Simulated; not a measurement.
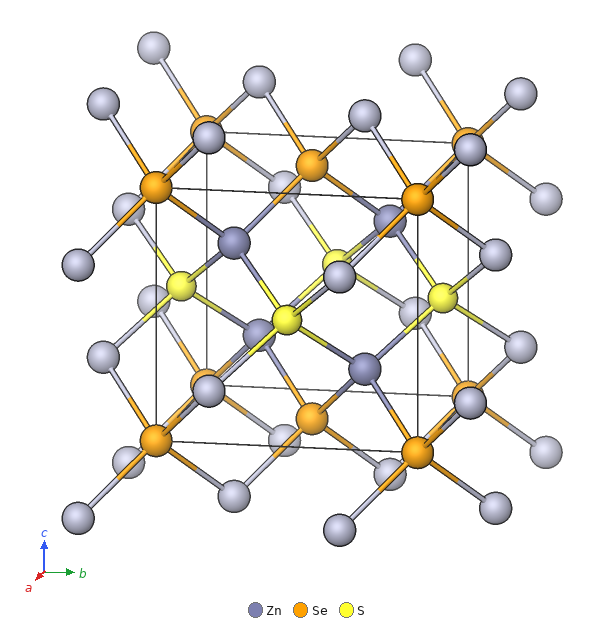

Crystal structure, ball-and-stick style, seen slightly off an axis. The conventional unit cell is outlined; an atom on or near a face, edge or corner is repeated at each equivalent position. Bonded atoms from the next cells complete the picture, in fainter colours.

Edges and angles: a = 5.387 Å, b = 5.669 Å, c = 5.523 Å, α = 90.00°, β = 90.00°, γ = 90.00°.

Pairs joined by sticks: S–Zn up to 2.95 Å, Se–Zn up to 3.07 Å (cut-off distances).

What ratio of elements does the structure have?

Answer. Zn2SeS. The cell holds 4 Zn, 2 Se, 2 S, counting shared atoms by their share.

Lattice type?

Answer. Base-centred orthorhombic.

What is the Hermann-Mauguin symbol of the space group?

Answer. C222 (No. 21), with Zn on 4k, Se on 2a and S on 2c.

What does the coordination shell of Se look like?

Answer. Each Se has four Zn in a tetrahedral arrangement at about 2.4 Å.

What are the neighbours of S?

Answer. Each S has four Zn in a tetrahedral arrangement at about 2.4 Å.

What extended units do the bonds make?

Answer. The bonds build a three-dimensional framework.

Provenance: a structure listed in the Materials Project. The cell was then strained or its atoms displaced on purpose. A calculation with the program used it as input.

The r2SCAN single point behind this (4 atoms in its input) took 9.3 s (wall time) on 4 threads of Arm Neoverse V2, with a peak memory of 0.55 GiB. Launch command: `dft run input.yaml --threads 4 --pin off --max-ram 4608MiB --backend cpu --events-out ev --progress --plain --runs-dir out`. The host was shared, so the time is rough. The program was a development build.
